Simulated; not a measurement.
Read the following structure.

```xyz
2
Lattice="3.1862 0.0000 0.0000 0.0000 3.1862 0.0000 0.0000 0.0000 3.1862" Properties=species:S:1:pos:R:3 pbc="T T T"
Ti    1.5931    1.5931    1.5931
Al    0.0000    0.0000    0.0000
```

Question: Interpret the file: composition, symmetry and coordination.

Answer: The material is TiAl. The symmetry is that of Pm-3m (No. 221), on a primitive cubic lattice. Prototype: caesium chloride (CsCl, B2) type. It has 2 atoms to the cell (1 Ti, 1 Al). The Ti atoms are each bonded to eight Al in a cubic arrangement at 2.76 Å. The neighbours of Al are eight Ti in a cubic arrangement at 2.76 Å. Some metal-metal contacts may not be counted. The bonds build a three-dimensional framework.

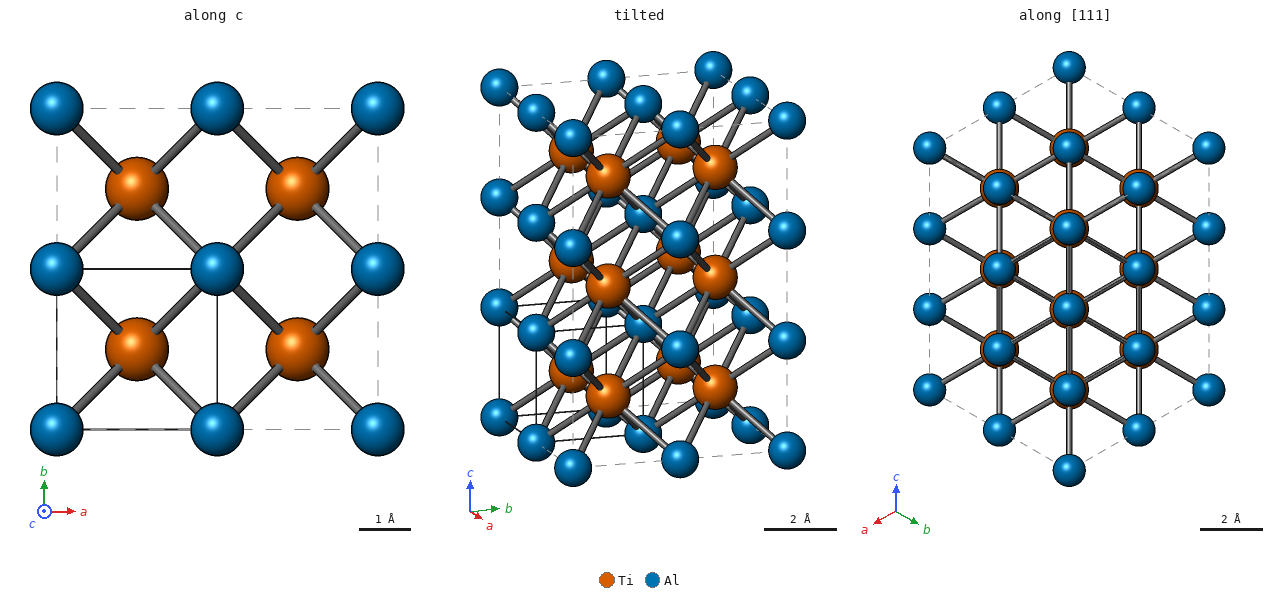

The figure gives a ball-and-stick picture of the atoms, viewed along the c axis, slightly off an axis and along [111]. The structure is repeated 2×2×3 times; solid lines mark one conventional unit cell. Colours: titanium orange, aluminium blue.

Provenance: a measured structure from the Crystallography Open Database. What is shown is the relaxed result from the program, DFT PBE, scalar-relativistic, plane waves, PAW.

Cost: the PBE cell relaxation behind this (2 atoms in its input) took 34 s of wall time on one thread of Intel Xeon at 2.7 GHz, with a peak memory of 0.42 GiB. Command: `dft run input.yaml --threads 1 --pin off --max-ram 2560MiB --backend cpu --events-out ev --progress --plain --runs-dir out`. The host was shared, so the time is rough. The program was a development build.
